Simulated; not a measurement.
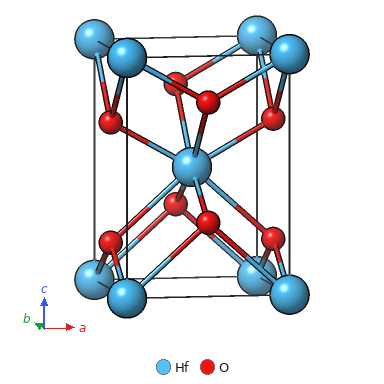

System: HfO₂, space group P4_2/nmc (No. 137). The picture shows the cell.

Structure:
```xyz
6
Lattice="3.6043 0.0000 0.0000 0.0000 3.6043 0.0000 0.0000 0.0000 5.2640" Properties=species:S:1:pos:R:3 pbc="T T T"
Hf    1.8022    1.8022    2.6320
Hf    0.0000    0.0000    0.0000
O     0.0000    1.8022    3.6493
O     1.8022    0.0000    4.2467
O     1.8022    0.0000    1.6147
O     0.0000    1.8022    1.0173
```

How it was computed, with an electronic-structure code: one atom of a crystal moved along a line, all else fixed, by plane-wave density functional theory with PAW datasets, free energies less that of the undisturbed cell, pressure positive in compression; scalar-relativistic. Level: PBE, no spin polarisation.

- wave cutoff: 420 eV
- k mesh: 6×6×4
- occupations: Gaussian
- smearing width: 0.05 eV
- k shift: (0, 0, 0) (mesh steps)
- start: relaxed
- moved atom: 3
- direction: (−0.8708, 0, −0.4916) (Cartesian unit vector)

Describe the result: the energy change, force along the direction (sum over moved atoms), pressure and gap on the k mesh against displacement. The displacement takes the values −0.20, −0.16, −0.12, −0.08, −0.04, 0.00, 0.08, 0.12, 0.16, 0.20 Å.

The energy rises on both sides of the starting structure, which is therefore the lowest of these points. The energy change is 0.2825 eV/cell at displacement −0.20 Å and 0.4042 eV/cell at 0.20 Å; the lowest computed point is at displacement 0.00 Å (0.0000 eV/cell), in a single well. The force along the direction (sum over moved atoms) falls from 2.62 eV/Å at displacement −0.20 Å to −4.51 eV/Å at 0.20 Å, and changes sign near 0.00 Å. The pressure goes from 0.809 GPa at displacement −0.20 Å to 4.263 GPa at 0.20 Å, not monotonically, with a low of −0.140 GPa at −0.04 Å, and changes sign near −0.11 Å and −0.01 Å. The gap on the k mesh stays open and runs from 4.543 eV at displacement −0.20 Å to 4.697 eV at 0.20 Å.

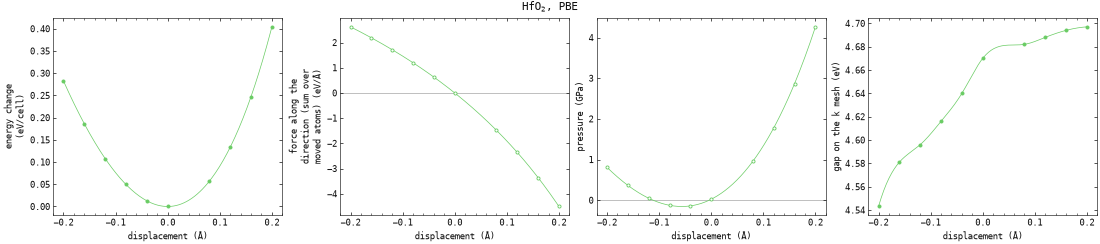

Run times: 10 of the runs behind this (PBE single point; inputs of 6 atoms) took 4.3 to 13 s of wall time each (median 13 s), on one thread of Arm Neoverse V2. Launch command: `dft run input.yaml --threads 1 --pin off --max-ram 2560MiB --backend cpu --events-out ev --progress --plain --runs-dir out`. The hosts were shared with other jobs. The program was a development build.
